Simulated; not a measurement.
Input file:

```
crystal:
  lattice:
    - [0.0, 2.2738954488, 2.2738954488]
    - [2.2738954488, 0.0, 2.2738954488]
    - [2.2738954488, 2.2738954488, 0.0]
  atoms:
    - { symbol: Hf, position: [0.0, 0.0, 0.0] }
    - { symbol: "N", position: [0.5, 0.5, 0.5] }
basis:
  ecutwfc: 420
kpoints:
  mp_grid: { grid: [16, 16, 16] }
  band_path:
    path:
      - [[0.0, 0.0, 0.0], [0.5, 0.0, 0.5], [0.625, 0.25, 0.625]]
      - [[0.375, 0.375, 0.75], [0.0, 0.0, 0.0], [0.5, 0.5, 0.5], [0.5, 0.25, 0.75], [0.5, 0.0, 0.5]]
    npoints: 14
hamiltonian:
  xc: lda
scf:
  occupations: { method: gaussian, width: 0.1 }
  n_extra_bands: 6
output:
  forces: true
  stress: true
  eigenvalues: true
  populations: true
  dos: { projected: true, de: 0.02, nscf_kmesh: { grid: [24, 24, 24] } }
  bader: true
  write_density: true
  write_potential: true
  elf: true
  volumetric_format: npy
```

Launched as:

```sh
dft run input.yaml --threads 1 --pin off --max-ram 2560MiB --backend cpu --events-out ev --progress --plain --runs-dir out
```

Below, planes, directions and counts refer to the conventional cell (a = 4.55 Å, b = 4.55 Å, c = 4.55 Å, α = 90.00°, β = 90.00°, γ = 90.00°).

Space group Fm-3m; computed pressure about −14 GPa in this cell; computed without spin polarisation.

Method: DFT LDA, scalar-relativistic, plane waves, PAW.

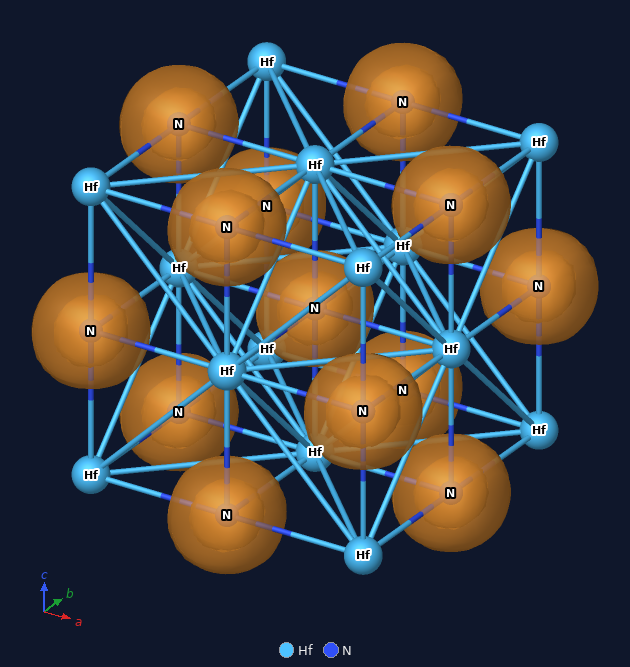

HfN. Isosurface of the ELF at 0.75 (orange), seen at an oblique angle. Only the valence region is drawn (cores and ρ < 0.01 e/Å³ removed). Sticks mark near contacts.

In a PAW calculation such maps are meaningful between the atoms, not at the nuclei.

> Where are the electrons localised?

At this value the surface marks out four regions wrapped around N (the valence shell of each), counted in one cell of 8 atoms. Regions shared between cells count once. Along the contacts the grid gives the following. Hf–N (2.27 Å): the ELF peaks at about 0.80 in the valence shell of N, 0.7 Å from its nucleus, and is about 0.15 at the midpoint: no localised pair shows between them. Hf–Hf (3.22 Å): the ELF is about 0.15 at the midpoint: no localised pair shows between them.

> Does the calculation make it a metal, or give it a gap?

It has no gap at the Fermi level in this calculation.

Cost: a run of the LDA single point behind this (2 atoms in its input) took 19 s (wall time) on one thread of Arm Neoverse V2. The host was shared, and the program was a development build.
